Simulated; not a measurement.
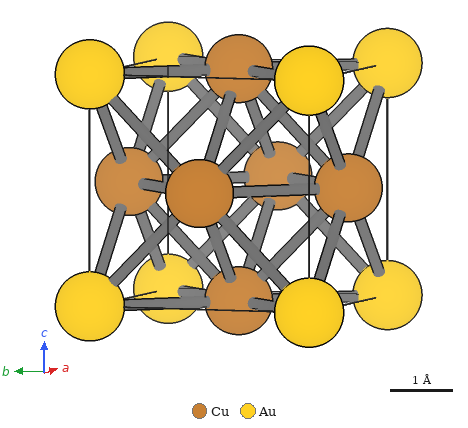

An orthographic ball-and-stick view of the structure, from a general direction. The frame is the conventional unit cell; atoms at its boundary are shown with their periodic copies. Cell: a = 3.780 Å, b = 3.780 Å, c = 3.780 Å, α = 90.00°, β = 90.00°, γ = 90.00°.

In words:

The formula is Cu$_{3}$Au. Space group Pm-3m (No. 221), lattice primitive cubic. Prototype: Cu₃Au (L1₂) type. Content of the cell: 3 Cu, 1 Au (Z = 1). Each Cu has eight Cu and four Au in a cuboctahedral arrangement (about 2.7 Å to Cu, 2.7 Å to Au). The coordination shell of Au holds twelve Cu in a cuboctahedral arrangement at about 2.7 Å. The bonds build a three-dimensional framework.

Provenance: a structure listed in the Materials Project. The geometry comes from a coarse first relaxation with DFT PBE, scalar-relativistic, plane waves, PAW.

The PBE cell relaxation behind this (4 atoms in its input) took 12 s of wall time on one thread of Arm Neoverse V1, with a peak memory of 0.35 GiB. The host was shared, so the time is rough. The program was a development build.
